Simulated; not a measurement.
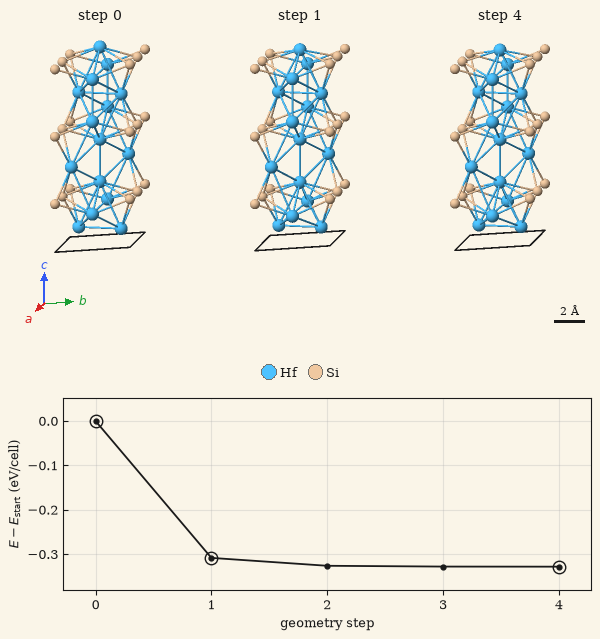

Frames of a relaxation of a slab of composition Hf2Si (cut from the I4/mcm phase), marked on the history of the run. Style: ball-and-stick. Shown: the cell of the calculation, outlined in the plane, without the vacuum (origin shifted), slightly off an axis.

The slab is the (1 1 0) face of Hf2Si.

Theory: DFT PBE, scalar-relativistic, plane waves, PAW.

Input file:
```yaml
crystal:
  lattice:
    - [5.1931501926, 0.0, 0.0]
    - [-2.5965750963, 4.6554195864, 0.0]
    - [0.0, 0.0, 27.5054126942]
  atoms:
    - { symbol: Hf, position: [0.0931026422, 0.1862052845, 0.2726736037] }
    - { symbol: Hf, position: [0.4068973578, 0.8137947155, 0.2726736037] }
    - { symbol: Hf, position: [0.75, 0.5, 0.3257848251] }
    - { symbol: Si, position: [0.25, 0.0, 0.3573009394] }
    - { symbol: Si, position: [0.75, 0.0, 0.3573009394] }
    - { symbol: Hf, position: [0.25, 0.5, 0.3888170536] }
    - { symbol: Hf, position: [0.5931026422, 0.1862052845, 0.441928275] }
    - { symbol: Hf, position: [0.9068973578, 0.8137947155, 0.441928275] }
    - { symbol: Hf, position: [0.25, 0.5, 0.4950394965] }
    - { symbol: Si, position: [0.75, 0.0, 0.5265556107] }
    - { symbol: Si, position: [0.25, 0.0, 0.5265556107] }
    - { symbol: Hf, position: [0.75, 0.5, 0.558071725] }
    - { symbol: Hf, position: [0.0931026422, 0.1862052845, 0.6111829464] }
    - { symbol: Hf, position: [0.4068973578, 0.8137947155, 0.6111829464] }
    - { symbol: Hf, position: [0.75, 0.5, 0.6642941679] }
    - { symbol: Si, position: [0.25, 0.0, 0.6958102821] }
    - { symbol: Si, position: [0.75, 0.0, 0.6958102821] }
    - { symbol: Hf, position: [0.25, 0.5, 0.7273263963] }
basis:
  ecutwfc: 420
kpoints:
  mp_grid: { grid: [8, 8, 1] }
hamiltonian:
  xc: pbe
scf:
  occupations: { method: gaussian, width: 0.1 }
output:
  forces: true
  eigenvalues: true
  write_density: true
  write_potential: true
  elf: true
  volumetric_format: npy
relax:
  adjacent_minimum: "off"
  f_tol: 0.02
  max_steps: 60
efield:
  axis: 3
  dipole_correction: true
  ramp_width: 0.04
```

Launched with:
```bash
dft run input.yaml --threads 4 --pin off --max-ram 9216MiB --backend cpu --events-out ev --progress --plain --runs-dir out
```

### Describe the path.

Hf18 moves most relative to the layer's centre: 0.22 Å along the normal (−c). Largest moves by element: Hf 0.22 Å, Si 0.03 Å. The cell stays as it was. Near-neighbour distances that change, for instance: Hf13–Hf18 3.513 → 3.299 Å, Hf1–Hf6 3.513 → 3.358 Å, Hf3–Hf7 3.513 → 3.644 Å, Hf15–Hf18 3.122 → 3.006 Å. Bond angles that change, for instance: Hf18–Si16–Hf18 144.0° → 153.7°, Hf13–Si16–Hf18 136.7° → 132.1°, Hf13–Si16–Hf18 77.6° → 73.0°. After 4 geometry steps the energy has fallen by 0.328 eV per cell of the calculation. Largest force component: 1.3 eV/Å at the start, 0.0089 eV/Å at the end. The run took 14 min on 4 threads of Arm Neoverse V1 (shared host), peak memory 3.8 GiB. From step 0 to 1: Hf18 moves most (0.19 Å), energy −0.308 eV per cell of the calculation. From step 1 to 4: Hf15 moves most (0.06 Å), energy −19.8 meV per cell of the calculation.
